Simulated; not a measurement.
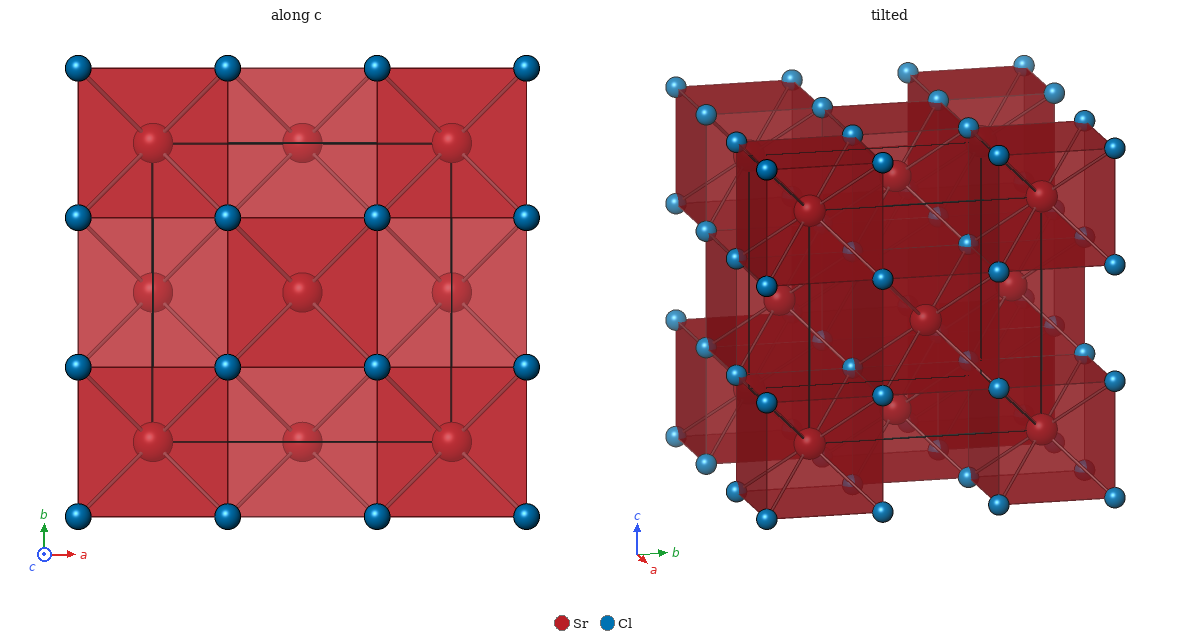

An orthographic polyhedral view of the structure, along the c axis and slightly off an axis. The conventional unit cell is outlined; an atom on or near a face, edge or corner is repeated at each equivalent position. Some atoms of the next cells are drawn as well.

SrCl₂, space group Fm-3m (No. 225), a = 7.00 Å, b = 7.00 Å, c = 7.00 Å, α = 90.00°, β = 90.00°, γ = 90.00°.

All computed values are from DFT, dielectric-dependent PBE0 (fraction 1/eps_inf of PBE), plane waves, PAW. Settings: a cutoff energy of 420 eV, k-points about 0.39 Å⁻¹ apart, no spin polarisation.

**What is the band gap, if any?**

An insulator at this level, with a gap of 8.09 eV, indirect; the smallest direct gap is 8.37 eV.

**What is the pressure at this volume?**

The computed pressure is -0.1 GPa, close to zero.

Origin of the cell: a structure as deposited in the Crystallography Open Database. Earlier steps of the study may have refined or changed the cell and positions. An electronic-structure calculation with the program was run on it.

Run time: the run behind this (3 atoms in its input) took 37 s (wall time) on 2 threads of Arm Neoverse V2. Launch command: `dft run input.yaml --threads 2 --pin off --max-ram 2211MiB --backend cpu --events-out ev --progress --plain --runs-dir out`. The host was shared, and the program was a development build.
